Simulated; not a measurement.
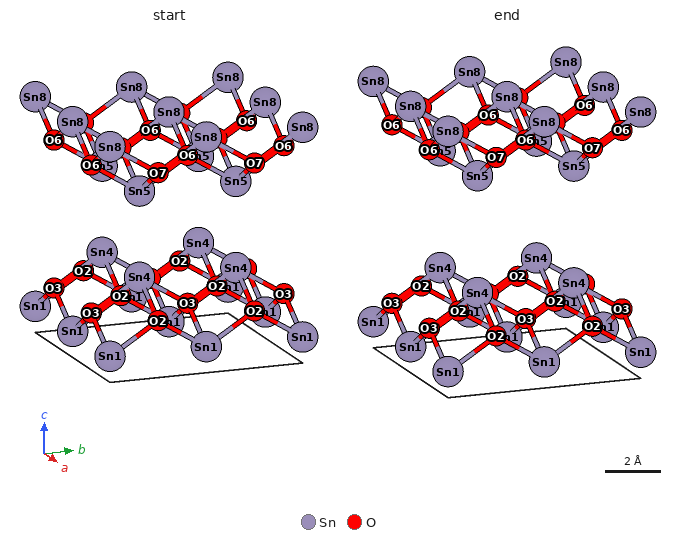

The structure of a slab of composition SnO before (left) and after (right) a constrained relaxation, at one scale.

Style: ball-and-stick. Shown: the 2 × 2 repeat of the cell, outlined in the plane, without the vacuum, slightly off an axis.

Case: bilayer, upper layer shifted by (0.5, 0.5).

The calculation used DFT PBE+D3(BJ), scalar-relativistic, plane waves, PAW. (plane-wave cutoff 420 eV; k-point mesh 6 × 6 × 1; occupations gaussian; smearing width 0.02 eV; no spin polarisation; atoms relaxed in a fixed cell; force threshold 0.01 eV/Å; at most 50 steps)

Summarise the run.

The energy falls by 0.482 eV per cell of the calculation in 7 accepted moves (8 points after the start). The largest force component goes from 1.3 to 0.0005 eV/Å. 1 step only repeated the SCF at the same geometry. The largest moves relative to the layer's centre, 0.59 Å, are those of 8 atoms (Sn1, O2, O3, Sn4 and others). Sn5 goes along the normal (+c). By element the largest moves are Sn 0.59 Å, O 0.59 Å. The cell doesn't change. The run took 2.6 min on 2 threads of AMD EPYC 7R43 64-Core Processor (Zen 3), on a shared host, peak memory 1.1 GiB.
